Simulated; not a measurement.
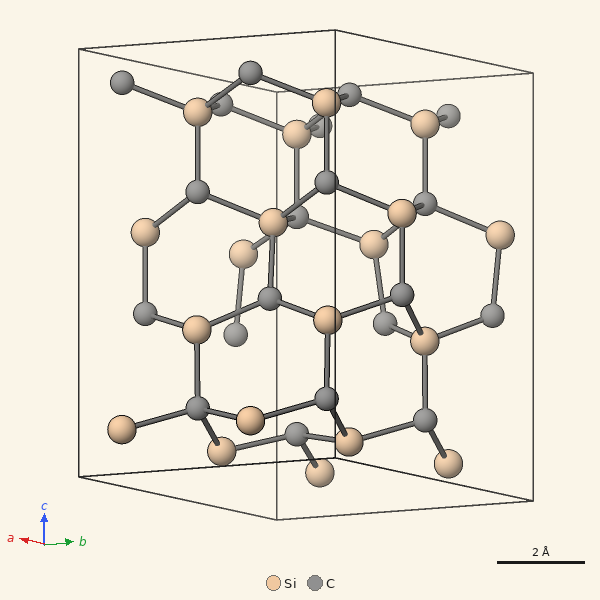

We look at a ball-and-stick model of the crystal from a general direction. The edges of the supercell are marked. The host is SiC, in a cell of 32 sites, and the cell is neutral.

**How does this supercell depart from the perfect host?**

A silicon vacancy. Around the empty site lie four C at about 2.0 to 2.2 Å.

Electronic-structure method: DFT PBE, scalar-relativistic, plane waves, PAW. Parameters: a kinetic-energy cutoff of 420 eV, Brillouin-zone sampling on a 2×2×2 mesh, Gaussian smearing of 0.01 eV, collinear spins.

**Does the defect leave unpaired spin?**

No net moment in this solution.

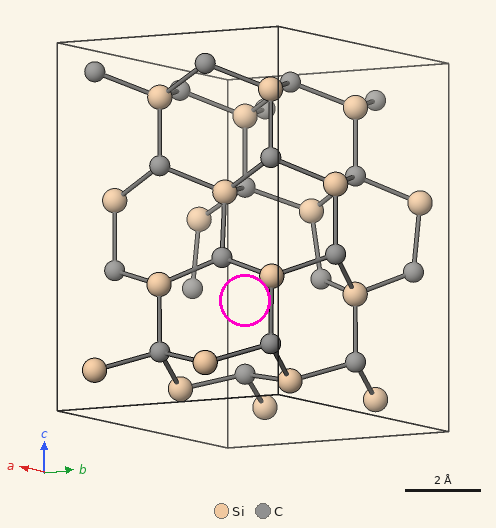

The same cell with a ring at the defect's site.

The atoms were relaxed in the host's cell with DFT PBE, scalar-relativistic, plane waves, PAW.

The PBE relaxation behind this (31 atoms in its input) took 23 s of wall time on 4 threads of virtual AMD Turin (Zen 5), with a peak memory of 1.3 GiB. The machine was shared, and the program was a development build.
